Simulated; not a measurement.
# FePt2: what the fields show

```
CELL_PARAMETERS angstrom
7.25025 0.00000 0.00000
0.00000 7.25025 0.00000
0.00000 0.00000 7.25025
ATOMIC_POSITIONS crystal
Fe 0.00000 0.00000 0.00000
Fe 0.50000 0.50000 0.00000
Fe 0.50000 0.00000 0.50000
Fe 0.00000 0.50000 0.50000
Fe 0.25000 0.25000 0.25000
Fe 0.75000 0.75000 0.25000
Fe 0.75000 0.25000 0.75000
Fe 0.25000 0.75000 0.75000
Pt 0.62500 0.12500 0.12500
Pt 0.12500 0.62500 0.12500
Pt 0.12500 0.12500 0.62500
Pt 0.62500 0.62500 0.62500
Pt 0.62500 0.37500 0.37500
Pt 0.12500 0.87500 0.37500
Pt 0.12500 0.37500 0.87500
Pt 0.62500 0.87500 0.87500
Pt 0.87500 0.37500 0.12500
Pt 0.37500 0.87500 0.12500
Pt 0.37500 0.37500 0.62500
Pt 0.87500 0.87500 0.62500
Pt 0.87500 0.12500 0.37500
Pt 0.37500 0.62500 0.37500
Pt 0.37500 0.12500 0.87500
Pt 0.87500 0.62500 0.87500
```

Space group Fd-3m; spin-polarised.

Theory: DFT PBEsol, scalar-relativistic, plane waves, PAW.

The density is the valence pseudo-density of a PAW calculation; it isn't the true density close to the nuclei.

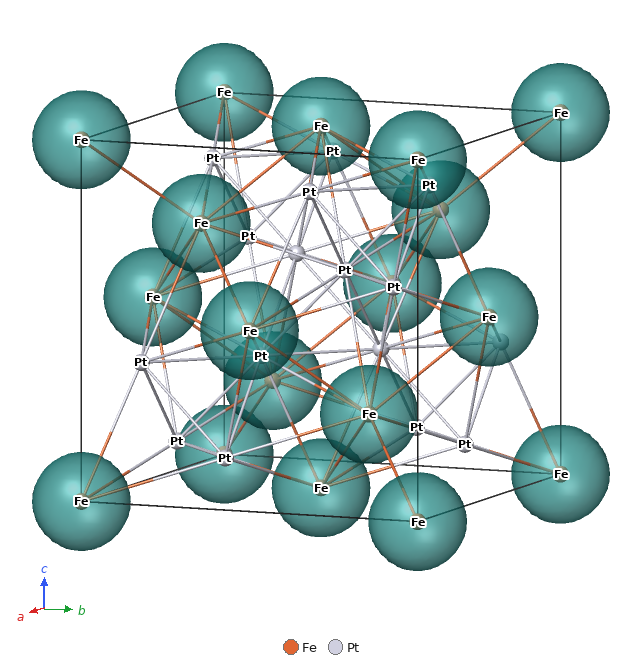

Figure 1. Isosurface of the magnetisation density (up minus down) at +0.1 e/Å³ (teal), seen slightly off an axis. Sticks mark near contacts.

Describe the spin distribution.

Answer. The largest spin moments sit on Fe: +3.3 μB (×8) in one cell of 24 atoms, with smaller moments on other sites: Pt (up to +0.15 μB): parallel main moments (a ferromagnetic arrangement) in this solution. The cell of the calculation (6 atoms) carries 7.0 μB of net spin moment.

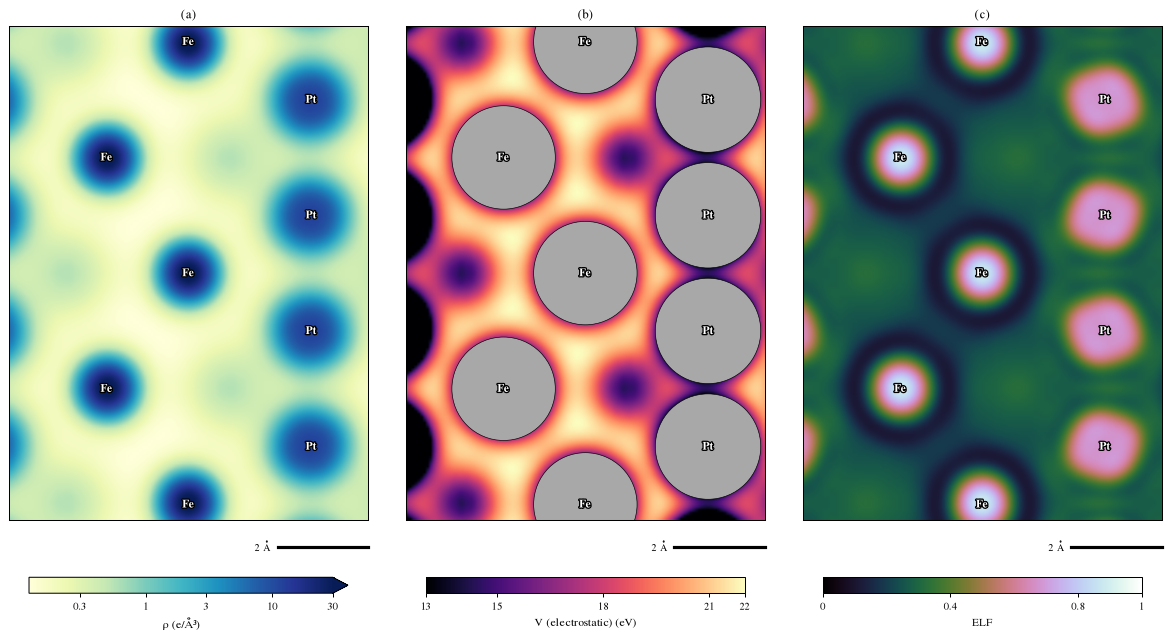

Figure 2. (a) valence electron density; (b) electrostatic potential energy of an electron; (c) electron localisation function on the (101) plane of the conventional cell. Grey discs cover the atomic cores in the potential map.

What do the fields say about this system?

Answer.
- The section cuts through Fe and Pt sites.
- Pt–Pt (2.56 Å): ρ is about 0.56 e/Å³ halfway; the ELF is about 0.30 at the midpoint; no localised pair shows between them.
- Fe–Pt (3.01 Å): the density is about 0.21 e/Å³ at the midpoint, with its minimum of 0.19 e/Å³ about 1.3 Å from Fe; the ELF is about 0.25 at the midpoint: no shared electron pair shows on this line.
- Fe–Fe (3.14 Å): ρ at the midpoint is about 0.12 e/Å³; the ELF is about 0.20 at the midpoint; no localised pair shows between them.
- Between the atoms the lowest density in this plane is 0.12 e/Å³.
- The features right at Fe and Pt lie inside the PAW spheres, where the map follows smoothed inner orbitals and isn't to be read closely.
- Outside the cores the potential energy rises away from the atoms and is highest about 1.8 Å from the nearest atoms; its zero is arbitrary.

Does the calculation give a band gap?

Answer. It is gapless in this calculation (a metal or semimetal).

The PBEsol cell relaxation behind this (6 atoms in its input) took 1.8 min on one thread of Arm Neoverse V2, with a peak memory of 0.58 GiB. The command was `dft run input.yaml --threads 1 --pin off --max-ram 2560MiB --backend cpu --events-out ev --progress --plain --runs-dir out`. The host was shared with other jobs. The program was a development build.
